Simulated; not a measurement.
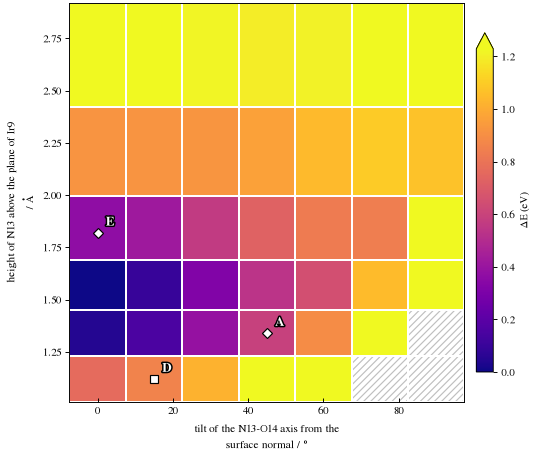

NO on an Ir(111) slab cut from the Fm-3m phase, its upper half relaxed before the scan (12 atoms of substrate and one adsorbate in a 2 × 2 cell). 
- NO stands on one site of a rigid substrate while its tilt and height are varied at a fixed bond length; it sits over a hollow site, heights counted from the top plane, tilted towards the long diagonal of the hexagonal 1 × 1 surface cell.
- The first coordinate is: tilt of the N13-O14 axis from the surface normal; the second: height of N13 above the plane of Ir9.
- Grid: 7 × 6 points. At 3 points there is no value (left out of the scan, as a rule where atoms come close).
- Points are written as (first, second).
- Energies: eV, counted from the lowest grid point.
- Energies and slopes of some neighbouring points disagree (a jump in structure or state, or too coarse a mesh).
- Computed with DFT PBE, scalar-relativistic, plane waves, PAW. Settings: cutoff 420 eV, k-mesh 6×6×1, gaussian smearing 0.1 eV, spin-polarised.

In the figure: one coloured cell a grid point, one colour for all values above the top of the scale, hatched blanks where no value was computed, lettered points.

Q: Is D the lowest point of the computed grid?

A: No. D lies 0.85 eV above the lowest grid point, which is at (0°, 1.56 Å).

Q: Rank the lettered points by energy, lowest first.

A: E (0.36 eV), A (0.59 eV), D (0.85 eV).

PAW datasets: the set soft_1.

The run behind this (14 atoms in its input) took 63 min (wall time) on 8 threads of Arm Neoverse N1. Command: `dft run input.yaml --threads 8 --pin off --max-ram 22528MiB --backend cpu --events-out ev --progress --plain --runs-dir out`. The host was shared, and the program was a development build.
